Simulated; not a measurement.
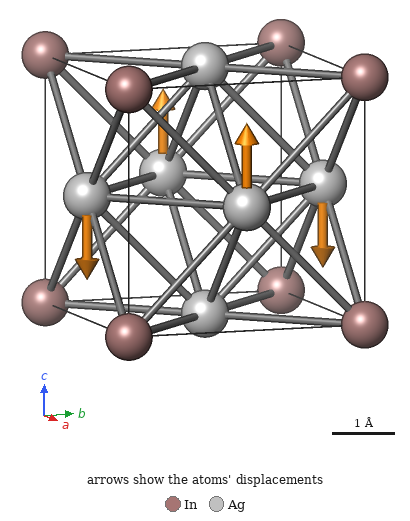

The lowest optical mode of crystalline InAg₃ at 0.98 times its rest volume, space group Pm-3m (No. 221), at the zone centre. Displacements are drawn as orange arrows; their common scale and sign are arbitrary. A ball-and-stick model of the cell of the calculation, seen slightly off an axis.

These are results of an electronic-structure code, DFT LDA, scalar-relativistic, plane waves, PAW, not measurements. Set-up: plane-wave cutoff 420 eV; k-point mesh 10 × 10 × 10; occupations fermi dirac; smearing width 0.15 eV; no spin polarisation.

The frequencies depend somewhat on the k-mesh and the smearing.

Is the structure stable against all modes at this point?

Yes: this softest mode has a real frequency, and so have all others here. That speaks for this wave vector alone: the rest of the zone wasn't checked in this run. This is the T₂u mode (triply degenerate; one member of the set is drawn) at 107 cm⁻¹, the lowest optical level, silent by symmetry (neither infrared- nor Raman-active). The In atoms stay at rest; all motion is along c; atoms of one kind move against one another, with no net shift of their sublattice.

Timing: the LDA phonon run behind this took 3.6 min on one thread of Arm Neoverse V2, with a peak memory of 1.9 GiB. Launch command: `dft run input.yaml --threads 1 --pin off --max-ram 3072MiB --backend cpu --events-out ev --progress --plain --runs-dir out`. The host was shared, and the program was a development build.
